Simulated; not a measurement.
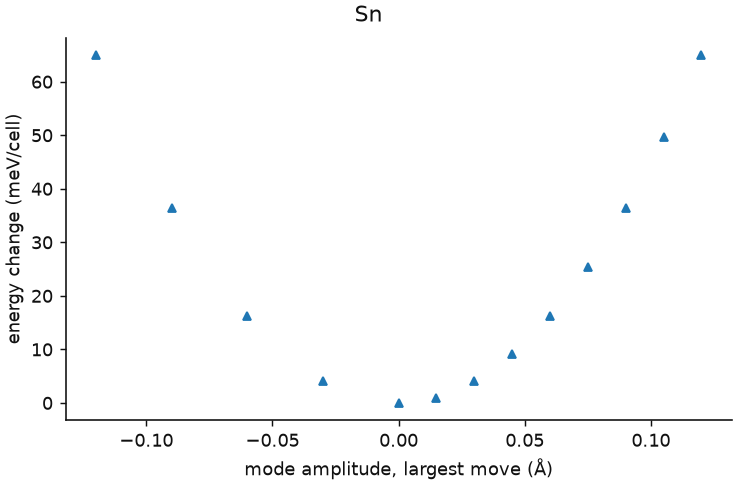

The figure shows the energy change against mode amplitude for Sn, space group I4/mmm (No. 139).

Structure:
```
CELL_PARAMETERS angstrom
-1.75441 1.75461 -2.16749
-1.75441 1.75461 2.16749
3.50881 3.50923 0.00000
ATOMIC_POSITIONS crystal
Sn 0.00000 0.00000 0.00000
Sn 0.50000 0.50000 0.50000
```

Displacement pattern for amplitude 1 (x, y, z for each atom, in the order of the cell):
```json
{"atom": "Sn1", "x": "0.71", "y": "0.71", "z": "0.00"}
{"atom": "Sn2", "x": "-0.71", "y": "-0.71", "z": "0.00"}
```

Computed with an electronic-structure code: a normal mode of the cell frozen into a crystal at growing amplitude, by plane-wave density functional theory with PAW datasets, free energies less that of the undisturbed cell, pressure positive in compression; scalar-relativistic. Level: PBE with D3(BJ), no spin polarisation.

wave cutoff 420 eV; k mesh 18×18×12; occupations Gaussian; smearing width 0.15 eV; k shift (0, 0, 0) (mesh steps); start relaxed.

The points at mode amplitude −0.09, −0.03, 0.06 and 0.12 follow from computed ones by symmetry.

From this curve and the settings, what does the calculation give for the force along the mode and pressure at the same points?

The force along the mode falls from 1.09 eV/Å at mode amplitude −0.120 Å to −1.09 eV/Å at 0.120 Å, and changes sign near 0.000 Å. The pressure goes from 1.149 GPa at mode amplitude −0.120 Å to 1.149 GPa at 0.120 Å, not monotonically, with a low of 0.007 GPa at 0.000 Å.

```tsv
mode amplitude, largest move (Å)	force along the mode (eV/Å)	pressure (GPa)
-0.120	1.09	1.149
-0.090	0.81	0.649
-0.060	0.54	0.293
-0.030	0.27	0.079
0.000	0.00	0.007
0.015	-0.14	0.025
0.030	-0.27	0.079
0.045	-0.41	0.168
0.060	-0.54	0.293
0.075	-0.67	0.453
0.090	-0.81	0.649
0.105	-0.95	0.881
0.120	-1.09	1.149
```

Cost: 9 of the runs behind this (PBE+D3(BJ) single point; inputs of 2 atoms) needed 19 to 26 s of wall time each (median 22 s), on 2 threads of Arm Neoverse V2. Launch command: `dft run input.yaml --threads 2 --pin off --max-ram 5120MiB --backend cpu --events-out ev --progress --plain --runs-dir out`. The hosts were shared, and the program was a development build.
